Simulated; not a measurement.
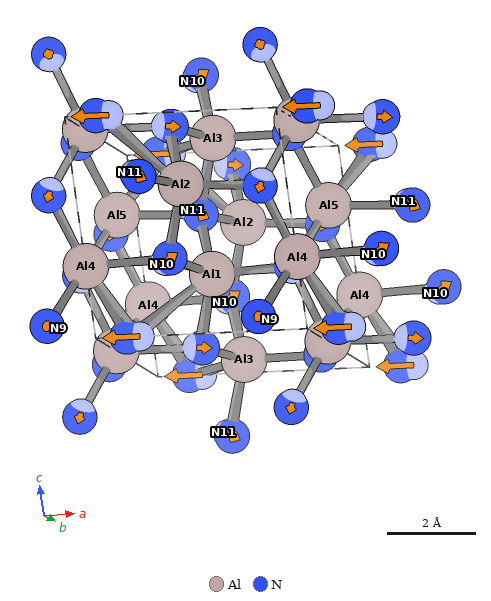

This is a relaxation of a defect cell of composition Al$_{6}$N$_{7}$. The starting structure is drawn faded, the final one solid; orange arrows show the displacements, magnified 3 times.

A ball-and-stick model of the cell of the calculation, seen from a free direction.

Case: N interstitial, charge +0, atoms relaxed at the host's cell.

Level of theory: DFT PBE, scalar-relativistic, plane waves, PAW. (plane-wave cutoff 420 eV; k-point mesh 2 × 2 × 2; occupations gaussian; smearing width 0.01 eV; collinear spin; atoms relaxed in a fixed cell; force threshold 0.025 eV/Å; at most 45 steps)

### Which element moves most?

Nitrogen: up to 0.30 Å, against 0.05 Å for aluminium.

### What happened in the run?

An N atom moves most: 0.30 Å along −a. By element the largest moves are N 0.30 Å, Al 0.05 Å. The cell stays as it was. Some distances before and after: Al–N 2.323 → 2.504 Å, Al–N 2.090 → 1.913 Å, Al–N 1.915 → 2.015 Å, Al–N 1.915 → 1.864 Å. Bond angles that change, for instance: N–Al–N 59.9° → 70.4°, N–Al–N 168.1° → 177.6°, Al–N–Al 97.0° → 106.2°. After 7 accepted moves (8 points after the start) the energy has fallen by 1.171 eV per cell of the calculation. The largest force component goes from 2.5 to 0.0015 eV/Å. The line search rejected the trial step at point 6 of the run, counted from 0. The program noted that the starting moments weren't kept.

Limits of the set-up: the k-point mesh may be coarse for a cell with partly filled bands; the periodic images lie only 5.0 Å apart, so the values are limited by the cell's size.

Run time: the PBE relaxation behind this (13 atoms in its input) needed 9.9 s of wall time on 4 threads of Arm Neoverse V1, with a peak memory of 0.4 GiB. Command: `dft run input.yaml --threads 4 --pin off --max-ram 8192MiB --backend cpu --events-out ev --progress --plain --runs-dir out`. The machine was shared, so the time is rough. The program was a development build.
